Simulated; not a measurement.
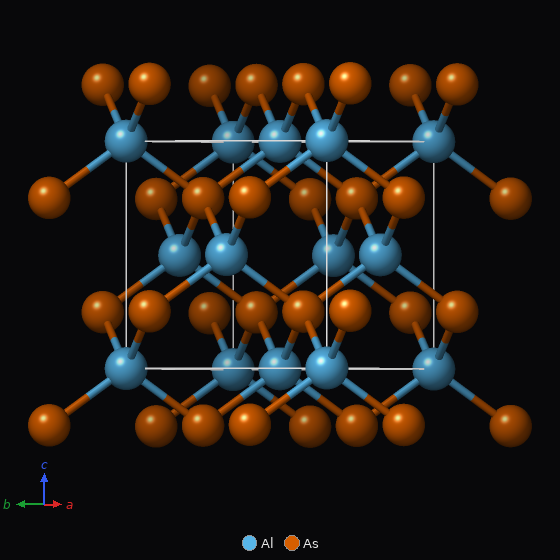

AlAs (space group F-43m, No. 216). Coordinates: a calculation's input that goes back to an entry of the Crystallography Open Database (an earlier step may have relaxed or displaced it).

Bonds are taken as Al–As below 2.8 Å; no other contact counts. The graph is simplified in the usual way: terminal and isolated atoms are pruned, two-connected atoms become edges.

What kind of net remains, and which atoms are its nodes?

A uninodal 4-connected, three-periodic net: Al and As are 4-connected nodes.

Does the net have a name?

It is the dia net, known from diamond, zinc blende and cristobalite.

Is the net interpenetrated?

It is a single net, without interpenetration.

How many nodes does the smallest cycle have?

Six.

Give the point symbol of each node (shortest cycle at each angle).

Al and As: 6⁶.

The simplified net, drawn on the atoms' positions. Nodes are coloured by element. Short stubs are edges that leave the cut-out.

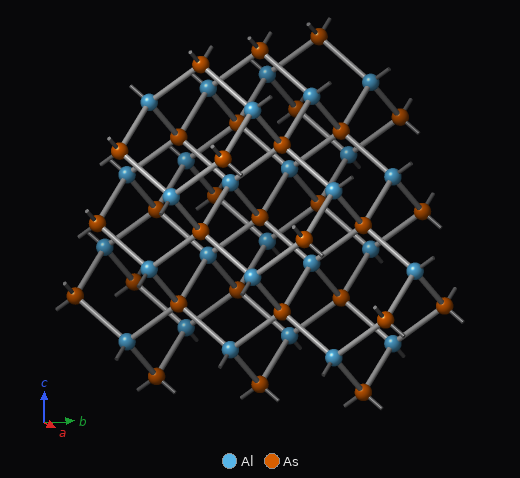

Timing: the r2SCAN single point behind this (2 atoms in its input) took 2.7 s of wall time on one thread (processor not recorded). The program was a development build.
